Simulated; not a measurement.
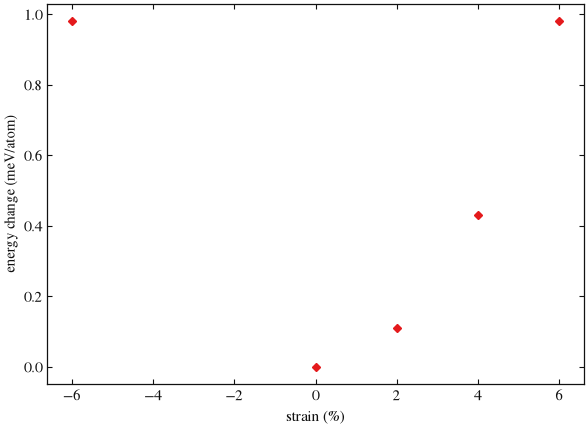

The plot gives the computed energy change against strain for Br, space group Cmce (No. 64).

Structure:
```xyz
8
Lattice="6.9880 0.0000 0.0000 0.0000 4.1515 0.0000 0.0000 0.0000 8.5728" Properties=species:S:1:pos:R:3 pbc="T T T"
Br    3.4940    1.4490    1.0211
Br    3.4940    3.5247    3.2654
Br    3.4940    2.7025    7.5518
Br    3.4940    0.6268    5.3075
Br    0.0000    3.5247    1.0211
Br    0.0000    1.4490    3.2654
Br    0.0000    0.6268    7.5518
Br    0.0000    2.7025    5.3075
```

How it was computed, with an electronic-structure code: energy, stress and cell of a relaxed crystal along a series of strains, atoms and what the cell freedom names relaxed within the symmetry; plane waves with PAW datasets, Γ-centred k mesh; energies extrapolated to zero smearing. Level: PBE with D3(BJ), no spin polarisation.

wave cutoff 420 eV; k mesh 4×8×4; occupations Gaussian; smearing width 0.02 eV; strain kind shear ca; cell freedom cell held, c moved along a by strain times its height.

The points at strain −4 % and −2 % are left out of the plot. What values does the calculation give there?

```tsv
strain (%)	energy change (meV/atom)
-4	0.43
-2	0.11
```

Wall-clock times with 8 atoms in the input: PBE+D3(BJ) single point, 11 s; PBE+D3(BJ) relaxation (6 runs), 25 to 42 s each. They ran on one thread of Intel Xeon 6975P-C (Granite Rapids). This isn't a like-for-like benchmark. The hosts were shared with other jobs. The program was a development build.
